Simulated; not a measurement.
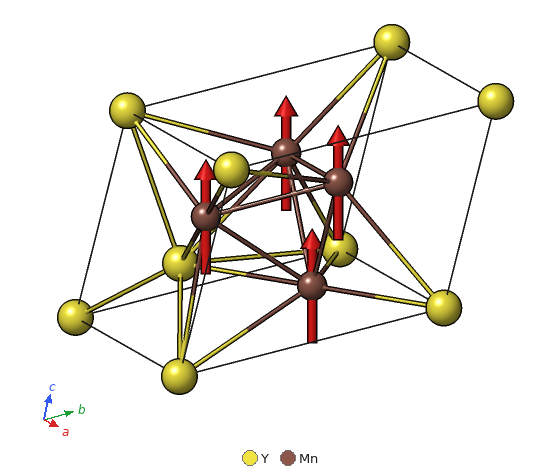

A ball-and-stick rendering, viewed slightly off an axis. The simulation cell is outlined; an atom on or near a face, edge or corner is repeated at each equivalent position. Arrows are the site magnetic moments above 0.25 μB; longer means larger, and red and blue are up and down (without spin-orbit coupling the axis itself is arbitrary).

This is the state reached for YMn$_{2}$. Computational set-up: DFT PBE, scalar-relativistic, plane waves, PAW, wavefunction cutoff 420 eV, an 8×8×8 grid in reciprocal space, Gaussian smearing of 0.1 eV, collinear spins.

**Characterise the magnetic order.**

Parallel main moments (within this cell). Site moments: 4 Mn +0.4 μB. The net spin moment of the whole cell is 1.6 μB.

Starting structure: a structure based on an entry of the Crystallography Open Database. The cell was then strained or its atoms displaced on purpose. The program was used for an electronic-structure calculation on it.

At this level of theory the run's own cell isn't at rest (compressed, at 4 GPa), so its distances can differ from those at equilibrium, the more so the softer the solid, and its magnetic state may change on relaxation.

The PBE single point behind this (6 atoms in its input) took 34 s of wall time on one thread of Arm Neoverse V1, with a peak memory of 0.52 GiB. Launch command: `dft run input.yaml --threads 1 --pin off --max-ram 2560MiB --backend cpu --events-out ev --progress --plain --runs-dir out`. The host was shared, and the program was a development build.
